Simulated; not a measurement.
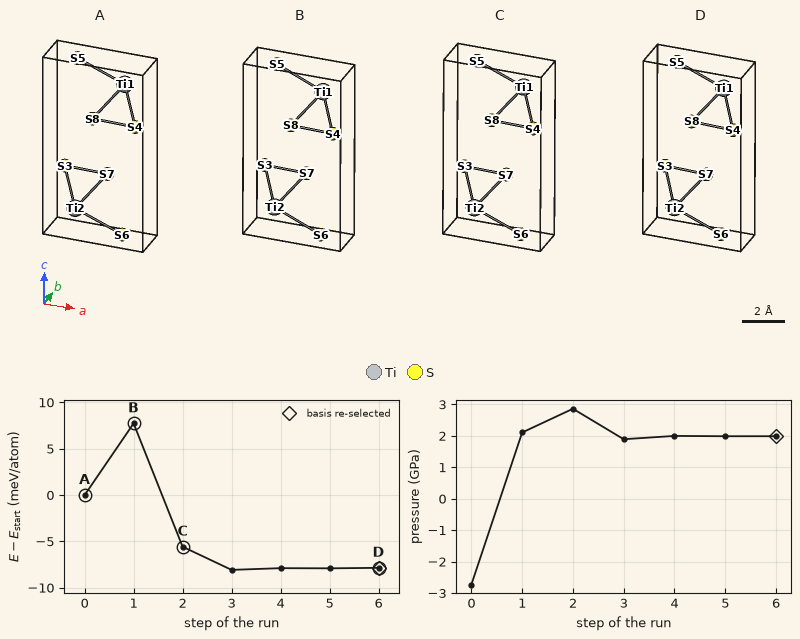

Frames of a relaxation of solid TiS$_{3}$ (set up in P2_1/m), marked on the history of the run. A ball-and-stick model of the cell of the calculation, seen slightly off an axis.

The run lets cell and atoms move.

Level of theory: Kohn-Sham DFT of a periodic cell, PBEsol, built-in PAW.

The input:
```yaml
crystal:
  lattice:
    - [4.9476, 0.0, 0.0]
    - [0.0, 3.3787, 0.0]
    - [-1.159538379, 0.0, 8.6707107643]
  atoms:
    - { symbol: Ti, position: [0.7128, 0.75, 0.849] }
    - { symbol: Ti, position: [0.2872, 0.25, 0.151] }
    - { symbol: S, position: [0.1117, 0.75, 0.327] }
    - { symbol: S, position: [0.8883, 0.25, 0.673] }
    - { symbol: S, position: [0.2399, 0.75, 0.9486] }
    - { symbol: S, position: [0.7601, 0.25, 0.0514] }
    - { symbol: S, position: [0.5386, 0.75, 0.3236] }
    - { symbol: S, position: [0.4614, 0.25, 0.6764] }
hamiltonian:
  xc: pbesol
  pseudopotentials: { kind: paw }
kpoints:
  mp_grid: { grid: [5, 6, 3] }
scf:
  occupations: { method: fermi_dirac, width: 0.05 }
output:
  forces: true
  stress: true
  eigenvalues: true
  write_density: true
  write_potential: true
  elf: true
  volumetric_format: npy
relax:
  f_tol: 0.01
  max_steps: 40
  cell: { stress_tol: 0.05, p_target: 2.0 }
```

Launched with:
```bash
dft run input.yaml --threads 4 --pin off --max-ram 11264MiB --backend cpu --events-out ev --progress --plain --runs-dir out
```

Q: Describe the path.

A: The largest moves relative to the cell, 0.064 Å, are those of S3 and S4. S3 goes along [1 0 1]. Largest moves by element: S 0.064 Å, Ti 0.055 Å. The volume changes by −5.3 %, with a 4.948 → 4.834 Å (−2.3 %), b 3.379 → 3.345 Å (−1.0 %), c 8.748 → 8.561 Å (−2.1 %), β 97.6° → 97.3°. Near-neighbour distances that change, for instance: Ti1–S5 2.638 → 2.573 Å, S3–S7 2.116 → 2.053 Å, Ti1–S4 2.516 → 2.462 Å, Ti1–S8 2.487 → 2.446 Å. Bond angles that change, for instance: Ti2–S6–Ti2 141.5° → 139.5°. The space group stays P2_1/m (No. 11). After 5 accepted moves (6 points after the start) the energy has fallen by 7.8 meV per atom. With the target pressure of 2 GPa, the enthalpy E + pV changes by −19.7 meV per atom. Largest force component: 1.1 eV/Å at the start, 0.0029 eV/Å at the end. The pressure goes from −2.73 to 1.99 GPa. At 1 point the geometry stayed and the basis and grid were re-selected for the new cell (energy shift of 0.1 meV per atom at most each time). The run took 24 s on 4 threads of Arm Neoverse V1 (shared host), peak memory 0.56 GiB. Energy changes below include the shifts from bases selected anew. From step 0 to 1: S atoms move most (0.14 Å), volume −8.0 %, energy +7.7 meV per atom. From step 1 to 2: S atoms move most (0.13 Å), volume +2.8 %, energy −13.3 meV per atom. From step 2 to 6: S atoms move most (0.05 Å), volume +0.2 %, energy −2.3 meV per atom.

```csv
step,"E − E(0), meV/atom","largest force component, eV/Å","pressure, GPa","volume, Å³/atom",note
0,0.00,1.0717,-2.73,18.118,
1,7.74,0.4152,2.11,16.669,
2,-5.56,0.1871,2.86,17.127,
3,-8.07,0.0654,1.90,17.186,
4,-7.88,0.0037,2.00,17.164,
5,-7.90,0.0029,1.99,17.166,
6,-7.85,0.0029,1.99,17.166,"same geometry, new basis"
```

Limits of the set-up: without a dispersion correction the spacing of layers or molecules that only dispersion holds together is unreliable.
